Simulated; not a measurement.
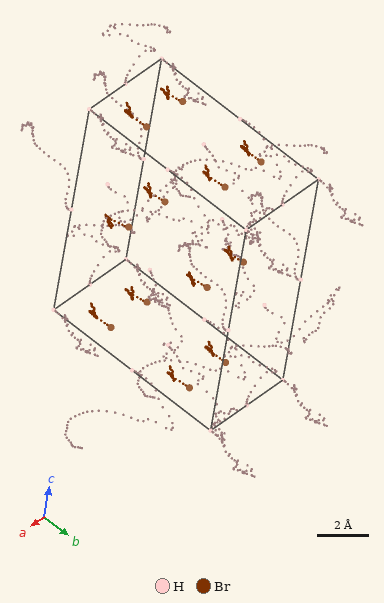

First-principles dynamics of a 16-atom cell of HBr (set up in Fmmm), 131 fs long. Dots mark each atom's position at evenly spaced times, in the colour of its element; spheres stand at the starting positions. Seen slightly off an axis in the simulation cell.

The calculation used DFT PBEsol, scalar-relativistic, plane waves, PAW. Set-up: plane-wave cutoff 420 eV; k-point mesh 2 × 2 × 2; Fermi-Dirac smearing 0.05 eV; Nosé-Hoover thermostat (NVT); set temperature 200 K; time step 1 fs.

What do the traces tell about the motion?

Root-mean-square distances from the starting positions over the second half, with the common drift of all atoms taken out: H 4.09 Å, Br 0.81 Å. The potential energy sinks well below that of the force-free first frame, so the starting arrangement isn't stable at these settings: the atoms shift into a lower-energy one. Bond changes: 13 Br–H bonds form between 15 fs and 96 fs; 5 Br–H bonds break between 27 fs and 98 fs. Over the second half the temperature averages 1241 K (spread ±439 K). That is above the set 200 K, because the structure releases potential energy faster than the thermostat removes it. The potential energy still changes at the end, so equilibrium isn't shown. The potential energy in the second half lies on average 1219 meV per atom below the first frame. The mean pressure there is −0.3 GPa. The conserved quantity moves between −15 and 4.5 meV per atom from its start, in jumps that begin near 16 fs. That is too much for reliable dynamics. The time step of 1 fs is long for the fastest vibrations here (lightest element hydrogen).

Cost: 2.2 min on 4 threads of Intel(R) Xeon(R) 6975P-C (Granite Rapids) (shared host), peak memory 0.74 GiB.
